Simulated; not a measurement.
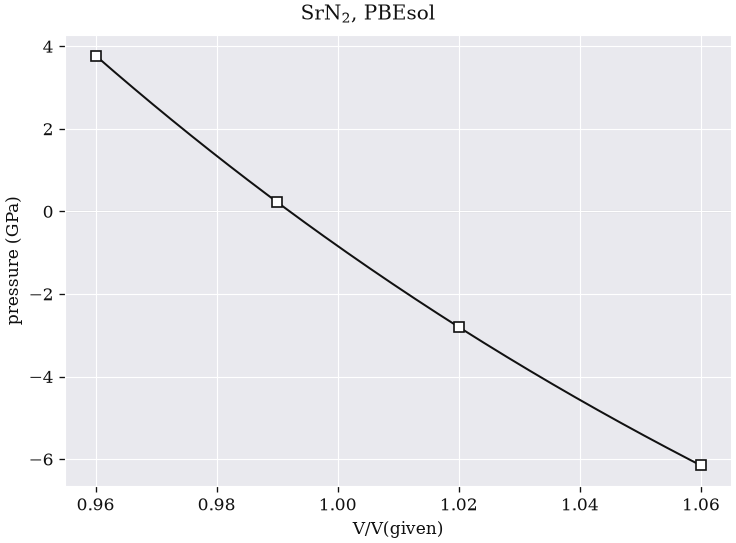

The plot gives the computed pressure against V/V(given) for SrN₂, space group I4/mmm (No. 139).

Structure:
```xyz
3
Lattice="-1.9060 1.9060 3.1413 1.9060 -1.9060 3.1413 1.9060 1.9060 -3.1413" Properties=species:S:1:pos:R:3 pbc="T T T"
Sr    0.0000    0.0000    0.0000
N     0.0000    0.0000    2.5281
N     0.0000    0.0000    3.7545
```

Computed with an electronic-structure code: periodic Kohn-Sham DFT of a crystal at fixed atoms, scaled to the stated factor times the given cell; pressure positive in compression. Level: PBEsol.

| setting | value |
| --- | --- |
| method | all-electron PAW |
| relativity | scalar |
| k mesh | 11×11×11 |
| occupations | Fermi–Dirac |
| smearing width | 0.01 eV |
| nucleus | Gaussian |

V(given) is 15.22 Å³/atom.

From this curve and the settings, what does the calculation give for the largest field gradient Vzz at the same points?

The largest field gradient Vzz rises from −11.363 1e21 V/m² at V/V(given) 0.96 to −9.435 1e21 V/m² at 1.06.

```
V/V(given)  largest field gradient Vzz (1e21 V/m²)
      0.96                                 -11.363
      0.99                                 -10.734
      1.02                                 -10.149
      1.06                                  -9.435
```

Limits of the calculation: no gap: field gradients move with the k mesh; shape and atomic fractions are frozen while scaling, which makes layered, chain and framework solids too stiff.

Cost: 4 timed runs behind this (inputs of 3 atoms) needed 50 to 55 s of wall time each, on one thread of Arm Neoverse V1. Launch command: `dft run input.yaml --threads 1 --pin off --max-ram 4096MiB --backend cpu --events-out ev --progress --plain --runs-dir out`. The hosts were shared, and the program was a development build.
